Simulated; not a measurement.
Single-point calculation, with input and output: TiS₂

TiS₂ (slab, 12 atoms in the cell), computed with DFT PBE+D3(BJ), scalar-relativistic, plane waves, PAW, no spin polarisation.

The structure derives from an entry of the Crystallography Open Database. It belongs to a series of runs on one base structure; here: the slab at its places in the relaxed adsorbed structure. Figures and captions count atoms from 1; the log counts them from 0 in places.

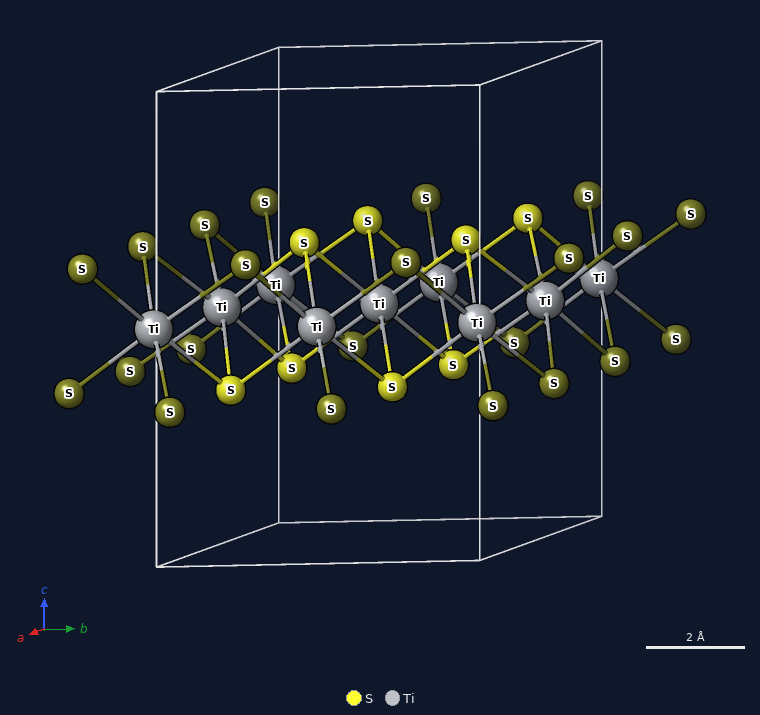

Fig. 1: The structure (ball-and-stick view of the cell of the calculation, with the vacuum cut short, seen slightly off an axis; neighbours outside the cell are drawn fainter). Near neighbours in the crystal (not all of them lie inside the picture): S has 3 Ti at 2.34 to 2.51 Å; Ti has 6 S at 2.34 to 2.51 Å.

## Input
```yaml
crystal:
  lattice:
    - [6.7177132074, 0.0, 0.0]
    - [-3.3588566037, 5.8177102929, 0.0]
    - [0.0, 0.0, 20.8582444476]
  atoms:
    - { symbol: S, position: [0.3333333333, 0.1666666667, 0.3835413867] }
    - { symbol: S, position: [0.3333333333, 0.6666666667, 0.3835413867] }
    - { symbol: S, position: [0.8333333333, 0.1666666667, 0.3835413867] }
    - { symbol: S, position: [0.8333333333, 0.6666666667, 0.3835413867] }
    - { symbol: Ti, position: [-0.0129806611, -0.013481941, 0.4522116667] }
    - { symbol: Ti, position: [0.0134334177, 0.5004356856, 0.4526208269] }
    - { symbol: Ti, position: [0.5007687504, 0.0136758598, 0.4525673147] }
    - { symbol: Ti, position: [0.4989500727, 0.4996956804, 0.4528795489] }
    - { symbol: S, position: [0.1674596175, 0.3384907687, 0.5221015593] }
    - { symbol: S, position: [0.1659343492, 0.8335027432, 0.5211385565] }
    - { symbol: S, position: [0.6618369746, 0.3291144823, 0.5220590711] }
    - { symbol: S, position: [0.6711136529, 0.8331808374, 0.521721653] }
basis:
  ecutwfc: 420
kpoints:
  mp_grid: { grid: [3, 3, 1] }
hamiltonian:
  xc: pbe
  dispersion: d3bj
scf:
  occupations: { method: gaussian, width: 0.1 }
output:
  forces: true
  eigenvalues: true
  write_density: true
  volumetric_format: npy
efield:
  axis: 3
  dipole_correction: true
  ramp_width: 0.04
```

Machine: 4 threads of Arm Neoverse V2, 24 GiB of memory available, shared host.

Launch command:
```bash
dft run input.yaml --threads 4 --pin off --max-ram 10240MiB --backend cpu --events-out ev --progress --plain --runs-dir out
```

## Output
```
Engine: dft, aarch64-unknown-linux-gnu
Pseudopotentials: kind: paw
Pseudopotential: S, paw, valence charge 6, recommended cutoff 420 eV (normal), S.paw
Pseudopotential: Ti, paw, valence charge 12, recommended cutoff 420 eV (normal), Ti.paw
Functional definition: PBE
  parameter kappa = 0.804
  parameter beta = 0.06672455060314922
  exchange = pbe_x(kappa = kappa, mu = beta*pi^2/3)
  correlation = pbe_c(beta = beta)
Crystal: 12 atoms, lattice volume = 815.176 Å³
Basis set: ecut = 420 eV, 15969 PW (Γ), exchange–correlation on 90×90×288 points (8 copies of the dense FFT grid, shifted against one another)
Bands: 60, of which v1, the nominal top of the filled ones, is band 48 counted from 1 (47 counted from 0)
Symmetry: 1 space group operations
Space group: P1 (ITA 1), of the structure as read, at distance tolerance 9.3e-5 Å
k-points: 5 of 9 (time reversal used)
Non-local potential: S, projectors of the file, l = 0: 2, l = 1: 2, l = 2: 2
Non-local potential: Ti, projectors of the file, l = 0: 3, l = 1: 2, l = 2: 3, l = 3: 1
PAW form: soft (Blöchl's): semilocal exchange-correlation on the pseudo side does not see the compensation charge
PAW one-centre angular grid: S, 110 points (default); XC on 64 Gauss nodes
PAW one-centre angular grid: Ti, 590 points (default); XC on 64 Gauss nodes
Initial density: superposition of atomic densities (neutral atoms: chi_scale 0, normalization atom), corrected by the library's trained network
Initial wavefunctions: pseudopotential atomic-orbital guess
Functional: x = pbe(κ = 0.804, μ = 0.2195149727645171), c = pbe(β = 0.06672455060314922)
SCF iter   1: F=—  HF=-17234.000815 eV  |F-HF|=—  |Δ(HF+E_count)|=         —  Δρ=1.61e-3  dr2=3.13e-2  ethr=1.77e-3  p=0.000 e·Å  D=2.21e-5 V/Å  ΔV_dip=-0.00 eV  dr2_dipole=2.39e-7  V_vac-E_F(+/−)=5.83/5.83 eV  ⟨swp⟩=6.0  Hψ=1271  notcnv=0
efield: sawtooth ramp at fractional position 0.9328 (placed from the atoms, in the widest stretch of the axis that holds none; the zero of the levels goes with the place), width 0.0400; the density the first Hamiltonian is built on has a dipole p = 0.000 e·Å; the dipole correction subtracts the counter field D = 2.21e-5 V/Å, which shifts the + side's vacuum level by -0.00 eV against the − side's; the planar-averaged density in the ramp window peaks in size at 1.0e-5 e/Å³
preconditioner: auto → LDOS  [insulator: Δε(μ)=0.211 eV  Ē_g=6.609 eV  σ=0.100 eV  W_gap=0.86  n_scr=96 (ndim 8)  ℏωp=10.4 eV  f_vac=0.686  D(μ)=1.04/eV (n_scr^D=2)  ε∞_Penn≈3.5  β→1.0]
SCF iter   2: F=—  HF=-17234.012711 eV  |F-HF|=—  |Δ(HF+E_count)|=   1.19e-2  Δρ=2.29e-3  dr2=1.15e-1  ethr=3.26e-5  p=0.000 e·Å  D=1.30e-5 V/Å  ΔV_dip=-0.00 eV  dr2_dipole=2.80e-7  V_vac-E_F(+/−)=5.91/5.91 eV  ⟨swp⟩=3.4  Hψ=764  notcnv=0  defer=15
SCF iter   3: F=—  HF=-17233.999876 eV  |F-HF|=—  |Δ(HF+E_count)|=   1.28e-2  Δρ=8.35e-4  dr2=1.27e-2  ethr=3.26e-5  p=0.000 e·Å  D=8.66e-7 V/Å  ΔV_dip=-0.00 eV  dr2_dipole=2.86e-7  V_vac-E_F(+/−)=5.79/5.79 eV  ⟨swp⟩=2.0  Hψ=441  notcnv=0  defer=15
SCF iter   4: F=—  HF=-17233.998435 eV  |F-HF|=—  |Δ(HF+E_count)|=   1.44e-3  Δρ=1.13e-4  dr2=3.60e-4  ethr=1.32e-5  p=-0.000 e·Å  D=-5.95e-5 V/Å  ΔV_dip=0.00 eV  dr2_dipole=3.23e-7  V_vac-E_F(+/−)=5.80/5.80 eV  ⟨swp⟩=2.0  Hψ=342  notcnv=0  defer=15
SCF iter   5: F=—  HF=-17233.998351 eV  |F-HF|=—  |Δ(HF+E_count)|=   8.44e-5  Δρ=3.03e-5  dr2=8.43e-6  ethr=3.75e-7  p=-0.000 e·Å  D=-2.11e-6 V/Å  ΔV_dip=0.00 eV  dr2_dipole=1.10e-7  V_vac-E_F(+/−)=5.81/5.81 eV  ⟨swp⟩=2.0  Hψ=444  notcnv=0  defer=15
SCF iter   6: F=—  HF=-17233.998455 eV  |F-HF|=—  |Δ(HF+E_count)|=   1.04e-4  Δρ=8.73e-6  dr2=8.70e-7  ethr=8.78e-9  p=-0.000 e·Å  D=-4.28e-5 V/Å  ΔV_dip=0.00 eV  dr2_dipole=9.21e-8  V_vac-E_F(+/−)=5.81/5.81 eV  ⟨swp⟩=2.2  Hψ=551  notcnv=0
SCF iter   7: F=—  HF=-17233.998455 eV  |F-HF|=—  |Δ(HF+E_count)|=   1.33e-7  Δρ=2.43e-6  dr2=1.14e-7  ethr=9.07e-10  p=-0.000 e·Å  D=-1.43e-5 V/Å  ΔV_dip=0.00 eV  dr2_dipole=2.40e-8  V_vac-E_F(+/−)=5.81/5.81 eV  ⟨swp⟩=2.0  Hψ=469  notcnv=0
SCF iter   8: F=-17233.998455 eV  HF=-17233.998455 eV  |F-HF|=1.02e-7  |Δ(HF+E_count)|=   2.34e-7  Δρ=1.08e-6  dr2=4.20e-8  ethr=1.04e-10  p=-0.000 e·Å  D=-3.01e-5 V/Å  ΔV_dip=0.00 eV  dr2_dipole=9.83e-9  V_vac-E_F(+/−)=5.81/5.81 eV  ⟨swp⟩=11.0  Hψ=1242  notcnv=0
SCF 1 converged in 8 iterations: F = -17233.998455 eV  dr2 = 4.20e-8
  greatest PAW one-centre occupation: 0.999 electrons in one spin orbital (limit 2), on the Ti atom at site 7 (counted from 0), in its partial waves of l = 0
```

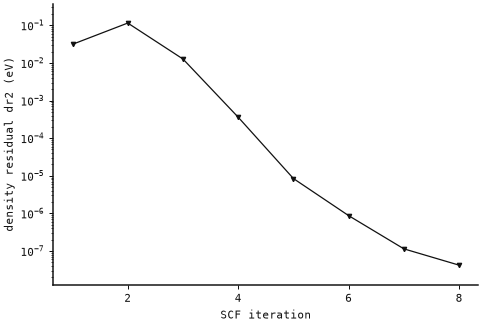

Fig. 2: Convergence of the self-consistent field: density residual dr2 against the SCF iteration. The residual comes down, with one marked jump up, by a factor of about 4, at step 2.

```
SCF converged after 8 iterations
Free energy (F): -17233.998455 eV
Harris-Foulkes:  -17233.998455 eV  (|F-HF|=1.02e-7)
Internal energy: -17233.992230 eV  (E = F + TS)
E sigma→0 (E₀):  -17233.995343 eV
Entropy (-TS):   -0.006226 eV (-0.519 meV/atom)
Fermi energy:    -1.994964 eV
Dipole field:    D = 0.000036 V/Å  (p = 0.000162 e·Å, saw-weighted, corrected)
Work function:   Φ+ = 5.8055 eV   Φ− = 5.8063 eV
Levels:          The Fermi level and band energies are counted from a zero that moves with the ramp; work functions are not
--- Per-component energies (eV) ---
  E_band       = -1792.005532
  E_kinetic    = 1944.241559
  E_local      = -53481.294909  (includes V_loc(G=0)·N_el)
  E_nonlocal   = 251.240311
  E_hartree    = 25700.212657
  E_xc         = -1170.368191
  E_vxc        = -1191.819538  (∫ρ·V_xc dr)
  E_paw        = -8987.716463  (= ΣΔE_a)
  E_vpaw       = -714.798423  (= ΣTr[D̂ρ^β])
  E_aug_tail   = 0.000520  (compensation charges beyond the density's cutoff)
  E_efield     = 0.000000  (sawtooth field / dipole correction)
  E_vefield    = 0.000015  (∫n·V_field dr)
  E_ewald      = 18513.041493
  E_disp       = -3.349207  (pairwise vdW)
  E_smearing   = -0.006226  (= −TS)
  E_closure    = -0.000000  (closes the sum)
  Σ components = -17233.998455   (vs F -17233.998455, Δ=0.00e0)
--- Forces (eV/Å), atoms counted from 1 ---
  atom   1  S      0.19094862     0.05403768    -0.01996436
  atom   2  S     -0.05994372    -0.18972134    -0.00643143
  atom   3  S     -0.02051731     0.01494137     0.05686942
  atom   4  S     -0.12080423     0.12314427    -0.01863385
  atom   5  Ti     0.00047601    -0.01047110    -0.00119913
  atom   6  Ti    -0.01550530     0.00734176    -0.02353005
  atom   7  Ti    -0.00756130    -0.00515873    -0.01363772
  atom   8  Ti     0.01745129     0.00749993    -0.02414151
  atom   9  S     -0.00049006    -0.00765111    -0.00606776
  atom  10  S      0.02460598     0.00116283     0.02355885
  atom  11  S      0.00572558     0.00113876    -0.00528747
  atom  12  S     -0.01438583     0.00373508     0.03830487
  max |Σ_I F_I| component: 1.60e-4 eV/Å
--- Band table (eV; the first three rows and the last of 5) ---
  k-point 0: bands = ["-59.5204", "-59.4620", "-59.4532", "-59.4484", "-35.8310", "-35.8297", "-35.8135", "-35.7575", "-35.7107", "-35.7093", "-35.6928", "-35.6818", "-35.6741", "-35.6708", "-35.6635", "-35.6627", "-15.5785", "-14.3840", "-14.0571", "-14.0539", "-14.0510", "-13.8154", "-13.8129", "-13.8095", "-7.2586", "-7.2470", "-7.2445", "-6.6382", "-6.0974", "-6.0848", "-6.0839", "-4.8722", "-4.8704", "-4.8617", "-4.6363", "-4.6289", "-4.6194", "-4.5908", "-4.5873", "-3.9114", "-3.9097", "-3.9085", "-3.4839", "-3.2611", "-3.2569", "-3.2330", "-2.1212", "-2.1001", "-1.9065", "-1.6218", "-1.6014", "-1.3727", "-1.3684", "-0.8571", "-0.2814", "-0.2721", "-0.2699", "0.1486", "0.1504", "0.1539"]
  k-point 1: bands = ["-59.5200", "-59.4600", "-59.4551", "-59.4489", "-35.8163", "-35.8018", "-35.7877", "-35.7561", "-35.7326", "-35.7109", "-35.6995", "-35.6894", "-35.6853", "-35.6781", "-35.6725", "-35.6685", "-15.2508", "-14.4823", "-14.2678", "-14.0366", "-14.0270", "-14.0071", "-13.8616", "-13.8524", "-6.7364", "-6.7122", "-6.3794", "-6.2647", "-6.1124", "-6.0670", "-5.8378", "-5.3962", "-5.2434", "-4.9249", "-4.9047", "-4.7501", "-4.7328", "-4.5263", "-4.5001", "-4.3863", "-4.3453", "-3.8702", "-3.8343", "-3.7183", "-3.4662", "-3.2275", "-2.9847", "-2.7555", "-1.7153", "-1.3204", "-1.1367", "-1.0679", "-0.5832", "-0.4326", "-0.3168", "-0.2506", "-0.2119", "-0.0294", "0.0199", "0.0330"]
  k-point 2: bands = ["-59.5200", "-59.4599", "-59.4552", "-59.4488", "-35.8165", "-35.8017", "-35.7876", "-35.7561", "-35.7326", "-35.7109", "-35.6991", "-35.6896", "-35.6858", "-35.6784", "-35.6717", "-35.6689", "-15.2507", "-14.4820", "-14.2678", "-14.0384", "-14.0257", "-14.0073", "-13.8628", "-13.8509", "-6.7385", "-6.7095", "-6.3789", "-6.2647", "-6.1141", "-6.0644", "-5.8386", "-5.3975", "-5.2440", "-4.9257", "-4.9047", "-4.7484", "-4.7341", "-4.5213", "-4.5018", "-4.3879", "-4.3473", "-3.8709", "-3.8327", "-3.7169", "-3.4657", "-3.2297", "-2.9851", "-2.7583", "-1.7100", "-1.3156", "-1.1405", "-1.0662", "-0.5830", "-0.4406", "-0.3183", "-0.2519", "-0.2045", "-0.0326", "0.0178", "0.0391"]
  k-point 4: bands = ["-59.5200", "-59.4609", "-59.4532", "-59.4499", "-35.8151", "-35.8030", "-35.7882", "-35.7562", "-35.7313", "-35.7126", "-35.6988", "-35.6906", "-35.6837", "-35.6746", "-35.6741", "-35.6707", "-15.2506", "-14.4816", "-14.2680", "-14.0380", "-14.0259", "-14.0088", "-13.8624", "-13.8505", "-6.7383", "-6.7096", "-6.3783", "-6.2643", "-6.1160", "-6.0643", "-5.8387", "-5.3986", "-5.2437", "-4.9280", "-4.9048", "-4.7499", "-4.7337", "-4.5202", "-4.4987", "-4.3876", "-4.3467", "-3.8701", "-3.8299", "-3.7178", "-3.4661", "-3.2314", "-2.9850", "-2.7605", "-1.7082", "-1.3130", "-1.1422", "-1.0664", "-0.5830", "-0.4430", "-0.3179", "-0.2501", "-0.2021", "-0.0333", "0.0200", "0.0392"]
```

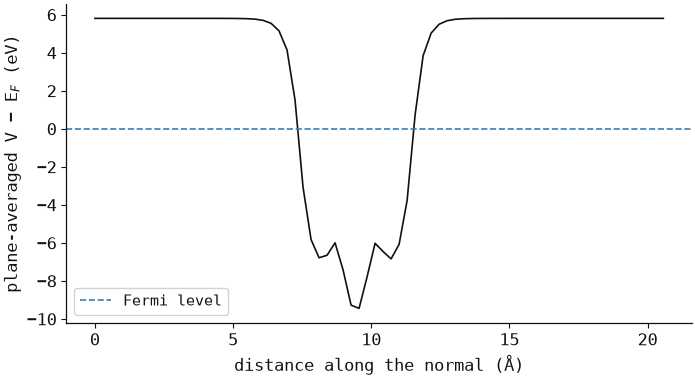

Fig. 3: Plane average of the electrostatic potential energy of an electron across the cell, from the Fermi level. The vacuum level lies 5.81 eV above the Fermi level.

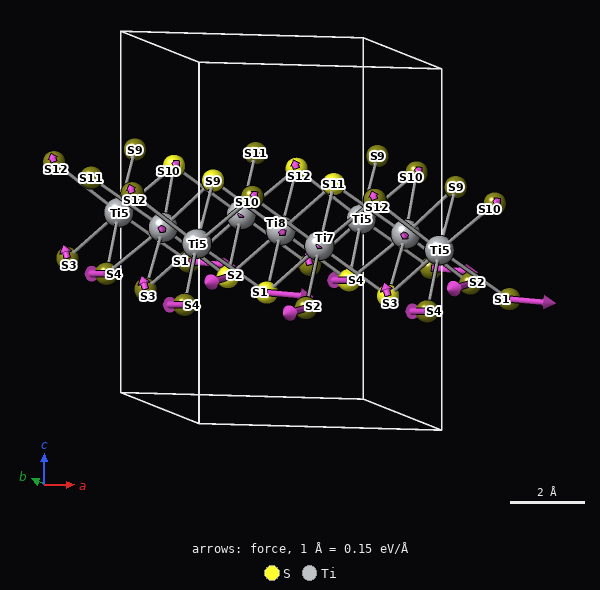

Fig. 4: Forces on the atoms as pink arrows (ball-and-stick view of the cell of the calculation, with the vacuum cut short, seen slightly off an axis; neighbours outside the cell are drawn fainter; atoms are numbered from 1 in the order of the input); the smallest are left out. The largest act on S1, S2 (0.20 eV/Å); S4 (0.17 eV/Å); S3 (0.06 eV/Å). The geometry is not a stationary point of this energy.

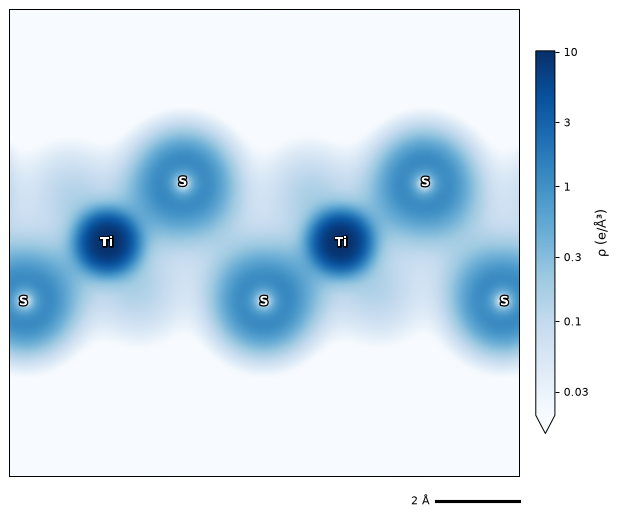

Fig. 5: Valence pseudo-density on the (110) plane of the calculation cell, a cut from vacuum to vacuum. The section cuts through S and Ti sites. Ti–S (2.34 Å): the density is about 0.56 e/Å³ at the midpoint. Ti–S (2.48 Å): ρ at the midpoint is about 0.43 e/Å³. Ti–S (2.50 Å): ρ is about 0.41 e/Å³ halfway. The density dies away to nearly zero in the vacuum. The fields are those of the smooth PAW valence density.

## Key numbers

| quantity | value |
| --- | --- |
| outcome | converged |
| electrons treated | 96 |
| free energy | −17233.9985 eV |
| work function, top face | 5.81 eV |
| work function, bottom face | 5.81 eV |
| Fermi energy | −1.995 eV |
| gap on the k-point mesh | 0.19 eV |
| work function (upper face) | 5.81 eV |
| largest force (length of the vector) | 0.199 eV/Å |
| wall time | 6.9 s (CPU time 27 s) |
| peak memory | 1.3 GiB |
